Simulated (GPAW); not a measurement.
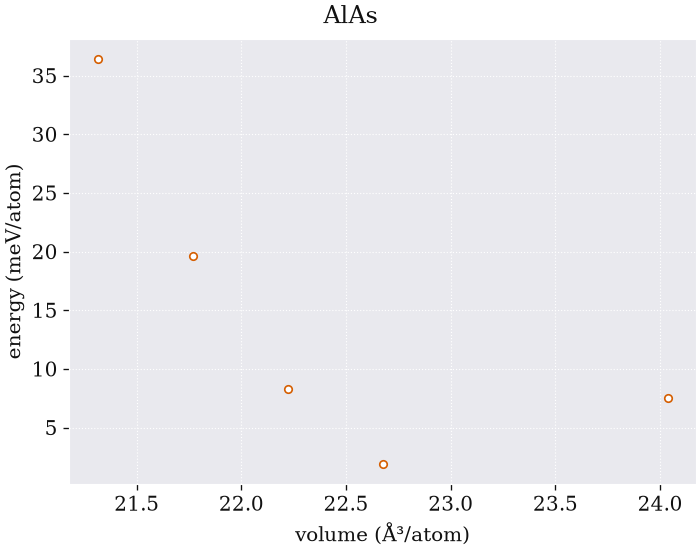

The figure shows the energy against volume for AlAs, space group F-43m (No. 216).

The given structure:
```
As Al
1.0
     0.00000    2.83040    2.83040
     2.83040    0.00000    2.83040
     2.83040    2.83040    0.00000
As Al
1 1
Cartesian
  4.2456 4.2456 4.2456
  0.0000 0.0000 0.0000
```

How it was computed, with GPAW 26.7.0: PAW DFT in plane waves, on a grid or in atomic orbitals, no spin polarisation; energies at scaled volumes of the given cell, shape and fractions fixed, counted from the fit's minimum, third-order Birch-Murnaghan fit. Level: C09-vdW.

k mesh 8×8×8; occupations Fermi–Dirac; smearing width 0.05 eV; potentials GPAW PAW data sets (gpaw data 1.2.1); wave cutoff 600 eV; program settings basis pw.

The points at volume 23.13 Å³/atom and 23.58 Å³/atom are left out of the plot. What values does the calculation give there?

| volume (Å³/atom) | energy (meV/atom) |
| --- | --- |
| 23.13 | −0.01 |
| 23.58 | 2.04 |

Cost: the C09-vdW equation of state behind this (2 atoms in its input) took 56 s (wall time) on one thread of Arm Neoverse V2. The host was shared with other jobs, which can slow a run.
